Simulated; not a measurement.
**Ge: one change and its effect**

System: Ge (P-1, 2 atoms in the cell).
Method of run 1: DFT PBEsol, scalar-relativistic, plane waves, PAW, no spin polarisation.

The structure derives from a Materials Project entry. Text and figures count atoms from 1; the logs count them from 0 in places.

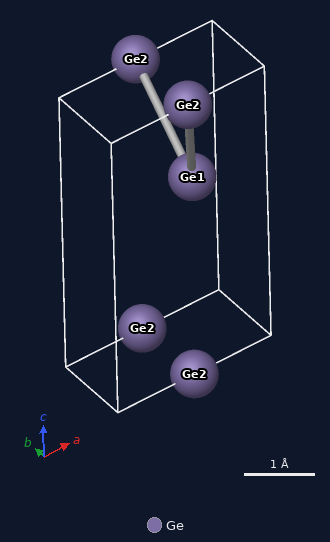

Figure 1. The structure as given in the input (ball-and-stick view of the cell of the calculation, set on other vectors, seen slightly off an axis; atoms are numbered from 1 in the order of the input).

Input file, run 1:
```yaml
crystal:
  lattice:
    - [-2.574489719, 2.574489719, 1.3974126432]
    - [2.574489719, -2.574489719, 1.3974126432]
    - [2.574489719, 2.574489719, -1.3974126432]
  atoms:
    - { symbol: Ge, position: [0.2208680134, 0.6917360268, 0.4126040402] }
    - { symbol: Ge, position: [0.5, 0.5, 0.0] }
basis:
  ecutwfc: 420
kpoints:
  mp_grid: { grid: [20, 20, 20] }
hamiltonian:
  xc: pbesol
scf:
  occupations: { method: gaussian, width: 0.15 }
output:
  forces: true
  stress: true
  eigenvalues: true
  write_density: true
  write_potential: true
  elf: true
  volumetric_format: npy
```

Command:
```bash
dft run input.yaml --threads 1 --pin off --max-ram 2560MiB --backend cpu --events-out ev --progress --plain --runs-dir out
```

Hardware: 1 thread of Arm Neoverse V1, 24 GiB of memory available, shared host.

Output, shortened to warnings, some set-up lines, iterations and results (run 1):
```
Basis set: ecut = 420 eV, 733 PW (Γ), exchange–correlation on 54×54×54 points (8 copies of the dense FFT grid, shifted against one another)
Symmetry: 2 space group operations
k-points: 4004 of 8000
Initial density: superposition of atomic densities (neutral atoms: chi_scale 0, normalization atom), corrected by the library's trained network
[...]
SCF iter   1: F=—  HF=-8506.426342 eV  |F-HF|=—  |Δ(HF+E_count)|=         —  Δρ=2.29e-3  dr2=1.20e-3  ethr=1.77e-3  ⟨swp⟩=5.1  Hψ=298554  notcnv=0
SCF iter   2: F=—  HF=-8506.425140 eV  |F-HF|=—  |Δ(HF+E_count)|=   1.20e-3  Δρ=1.13e-3  dr2=3.31e-4  ethr=4.30e-6  ⟨swp⟩=2.0  Hψ=157415  notcnv=0
SCF iter   3: F=—  HF=-8506.425147 eV  |F-HF|=—  |Δ(HF+E_count)|=   6.34e-6  Δρ=5.92e-4  dr2=1.07e-4  ethr=1.18e-6  ⟨swp⟩=1.0  Hψ=71701  notcnv=0
SCF iter   4: F=—  HF=-8506.425144 eV  |F-HF|=—  |Δ(HF+E_count)|=   3.18e-6  Δρ=8.44e-5  dr2=2.47e-6  ethr=3.81e-7  ⟨swp⟩=2.4  Hψ=88124  notcnv=0
SCF iter   5: F=—  HF=-8506.425136 eV  |F-HF|=—  |Δ(HF+E_count)|=   7.45e-6  Δρ=1.40e-5  dr2=6.34e-8  ethr=8.81e-9  ⟨swp⟩=3.0  Hψ=127066  notcnv=0
SCF iter   6: F=-8506.425136 eV  HF=-8506.425136 eV  |F-HF|=4.13e-10  |Δ(HF+E_count)|=   2.31e-9  Δρ=3.47e-6  dr2=2.92e-9  ethr=2.26e-10  ⟨swp⟩=5.3  Hψ=363483  notcnv=0
SCF 1 converged in 6 iterations: F = -8506.425136 eV  dr2 = 2.92e-9
SCF converged after 6 iterations
Free energy (F): -8506.425136 eV
Harris-Foulkes:  -8506.425136 eV  (|F-HF|=4.13e-10)
Internal energy: -8506.415645 eV  (E = F + TS)
E sigma→0 (E₀):  -8506.420390 eV
Entropy (-TS):   -0.009492 eV (-4.746 meV/atom)
Fermi energy:    11.032456 eV
--- Per-component energies (eV) ---
  E_band       = -227.075494
  E_kinetic    = 223.201517
  E_local      = -4344.700798  (includes V_loc(G=0)·N_el)
  E_nonlocal   = 836.742636
  E_hartree    = 1903.628920
  E_xc         = -150.868684
  E_vxc        = -130.540660  (∫ρ·V_xc dr)
  E_paw        = -3954.181350  (= ΣΔE_a)
  E_vpaw       = -619.038707  (= ΣTr[D̂ρ^β])
  E_aug_tail   = 0.000586  (compensation charges beyond the density's cutoff)
  E_ewald      = -3022.074344
  E_core_change = 1.835872  (= ΣΔE_core)
  E_smearing   = -0.009492  (= −TS)
  E_closure    = 0.000000  (closes the sum)
  Σ components = -8506.425136   (vs F -8506.425136, Δ=0.00e0)
--- Forces (eV/Å), atoms counted from 1 ---
  atom   1  Ge     1.51458310     0.53610922    -0.29515946
  atom   2  Ge    -1.51458310    -0.53610922     0.29515946
  max |Σ_I F_I| component: 0.00e0 eV/Å
--- Stress (GPa, compression-positive) ---
        8.946089      -0.064333      -2.474555
       -0.064333      -0.881676       0.526998
       -2.474555       0.526998       1.989764
  P = ⅓ Tr σ = 3.3514 GPa (33.514 kbar)
```

Run 2 used a changed input.

The two runs side by side:

| quantity | run 1 | run 2 |
| --- | --- | --- |
| outcome | converged | converged |
| free energy per atom (eV) | −4253.2126 | −4253.1445 |
| energy per atom, smearing taken to zero (eV) | −4253.2102 | −4253.1419 |
| gap on the mesh (eV) | 0.00 | 0.00 |
| pressure (GPa) | 3.35 | 5.55 |
| largest force (eV/Å) | 1.634 | 1.902 |
| SCF iterations | 6 | 6 |
| irreducible k-points | 4004 | 2112 |
| plane waves at Γ | 733 | 733 |
| wall time (shared host) | 2.9 min | 91 s |

What was changed in the input?

The change (lines with − go, lines with + come):
```diff
-    - { symbol: Ge, position: [0.2208680134, 0.6917360268, 0.4126040402] }
+    - { symbol: Ge, position: [0.1917360268, 0.6917360268, 0.3834720536] }
```

With the same functional and potentials, run 2 lies 68.1 meV per atom higher. The pressure goes from 3.35 to 5.55 GPa. The largest force goes from 1.634 to 1.902 eV/Å. The number of SCF iterations is the same. The irreducible k-points go from 4004 to 2112. On the same kind of shared host run 2 took about 0.53 times as long.

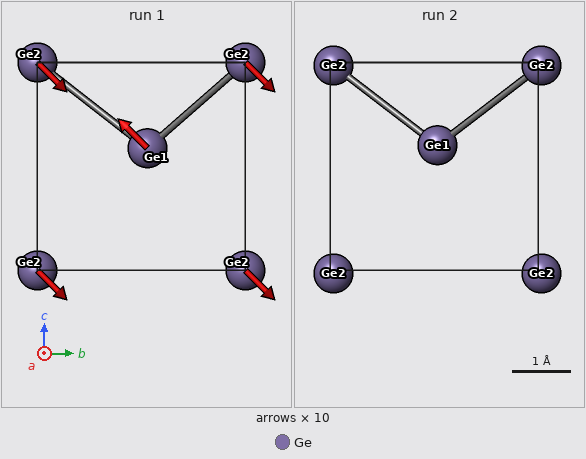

Figure 2. The two input geometries at one scale (ball-and-stick view of the reduced cell, along the a axis). The red arrows on the first give the shifts of the atoms relative to the cell, magnified 10 times. The largest moves, 0.075 Å, are those of Ge1 and Ge2. The cell doesn't change. Among the contacts that change: Ge1–Ge2 2.541 → 2.398 Å.

Output, shortened to warnings, some set-up lines, iterations and results (run 2):
```
Basis set: ecut = 420 eV, 733 PW (Γ), exchange–correlation on 54×54×54 points (8 copies of the dense FFT grid, shifted against one another)
Symmetry: 4 space group operations
k-points: 2112 of 8000
Initial density: superposition of atomic densities (neutral atoms: chi_scale 0, normalization atom), corrected by the library's trained network
[...]
SCF iter   1: F=—  HF=-8506.290236 eV  |F-HF|=—  |Δ(HF+E_count)|=         —  Δρ=2.31e-3  dr2=1.24e-3  ethr=1.77e-3  ⟨swp⟩=5.1  Hψ=161289  notcnv=0
SCF iter   2: F=—  HF=-8506.288985 eV  |F-HF|=—  |Δ(HF+E_count)|=   1.25e-3  Δρ=1.15e-3  dr2=3.38e-4  ethr=4.43e-6  ⟨swp⟩=2.0  Hψ=81459  notcnv=0
SCF iter   3: F=—  HF=-8506.288992 eV  |F-HF|=—  |Δ(HF+E_count)|=   7.48e-6  Δρ=5.95e-4  dr2=1.07e-4  ethr=1.21e-6  ⟨swp⟩=1.0  Hψ=37846  notcnv=0
SCF iter   4: F=—  HF=-8506.288989 eV  |F-HF|=—  |Δ(HF+E_count)|=   3.47e-6  Δρ=8.46e-5  dr2=2.64e-6  ethr=3.84e-7  ⟨swp⟩=2.2  Hψ=43418  notcnv=0
SCF iter   5: F=—  HF=-8506.288986 eV  |F-HF|=—  |Δ(HF+E_count)|=   2.47e-6  Δρ=1.66e-5  dr2=8.56e-8  ethr=9.43e-9  ⟨swp⟩=3.0  Hψ=68404  notcnv=0
SCF iter   6: F=-8506.288986 eV  HF=-8506.288986 eV  |F-HF|=1.02e-9  |Δ(HF+E_count)|=   2.03e-8  Δρ=4.51e-6  dr2=4.20e-9  ethr=3.06e-10  ⟨swp⟩=5.8  Hψ=213387  notcnv=0
SCF 1 converged in 6 iterations: F = -8506.288986 eV  dr2 = 4.20e-9
SCF converged after 6 iterations
Free energy (F): -8506.288986 eV
Harris-Foulkes:  -8506.288986 eV  (|F-HF|=1.02e-9)
Internal energy: -8506.278636 eV  (E = F + TS)
E sigma→0 (E₀):  -8506.283811 eV
Entropy (-TS):   -0.010350 eV (-5.175 meV/atom)
Fermi energy:    11.051319 eV
--- Per-component energies (eV) ---
  E_band       = -228.084380
  E_kinetic    = 223.738848
  E_local      = -4373.711334  (includes V_loc(G=0)·N_el)
  E_nonlocal   = 837.006543
  E_hartree    = 1917.447952
  E_xc         = -151.088891
  E_vxc        = -130.823212  (∫ρ·V_xc dr)
  E_paw        = -3954.263770  (= ΣΔE_a)
  E_vpaw       = -619.194905  (= ΣTr[D̂ρ^β])
  E_aug_tail   = 0.000659  (compensation charges beyond the density's cutoff)
  E_ewald      = -3007.244514
  E_core_change = 1.835872  (= ΣΔE_core)
  E_smearing   = -0.010350  (= −TS)
  E_closure    = -0.000000  (closes the sum)
  Σ components = -8506.288986   (vs F -8506.288986, Δ=0.00e0)
--- Forces (eV/Å), atoms counted from 1 ---
  atom   1  Ge     1.34473293     1.34473293     0.00000000
  atom   2  Ge    -1.34473293    -1.34473293     0.00000000
  max |Σ_I F_I| component: 0.00e0 eV/Å
--- Stress (GPa, compression-positive) ---
        6.718484      -0.555886      -1.918746
       -0.555886       6.718484       1.918746
       -1.918745       1.918745       3.215924
  P = ⅓ Tr σ = 5.5510 GPa (55.510 kbar)
```
